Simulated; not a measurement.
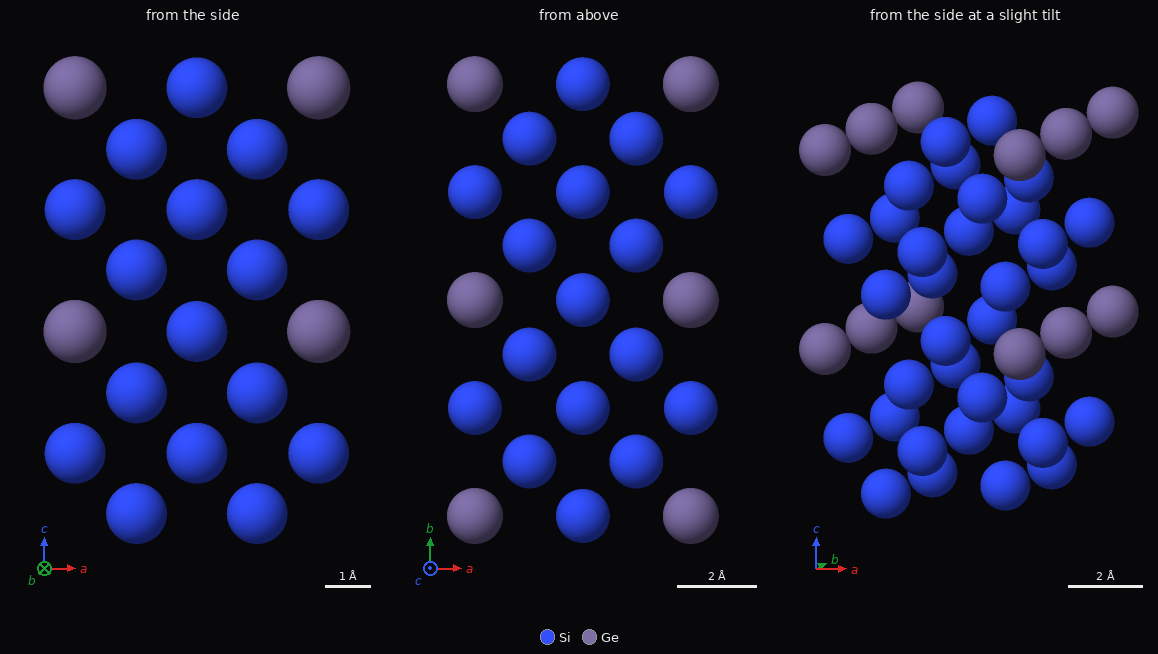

A spheres-only picture of a periodic slab, seen from the side, from above and from the side at a slight tilt. The surface normal points up in side views; the vacuum is left out. 1×2 cells are drawn in the plane, with atoms at the edges repeated.

The cell holds 14 Si, 2 Ge.

Q: What is exposed at the top and at the bottom?

A: The top face ends in Ge and Si, the bottom face in Si. The faces differ, so the slab can carry a dipole.

Q: Read the thickness off the scale bar.

A: About 10 Å from the lowest to the highest atom.

Q: List the atomic planes from top to bottom.

A: Eight planes: SiGe / Si / Si / Si / SiGe / Si / Si / Si.

The structure comes from a structure listed in the Materials Project. The crystal was then opened or pressed together across a cut. It was the input of a calculation with the program.

Run time: the r2SCAN single point behind this (16 atoms in its input) took 37 s of wall time on 2 threads of Intel Xeon 6975P-C (Granite Rapids), with a peak memory of 1.6 GiB. The host was shared, so the time is rough. The program was a development build.
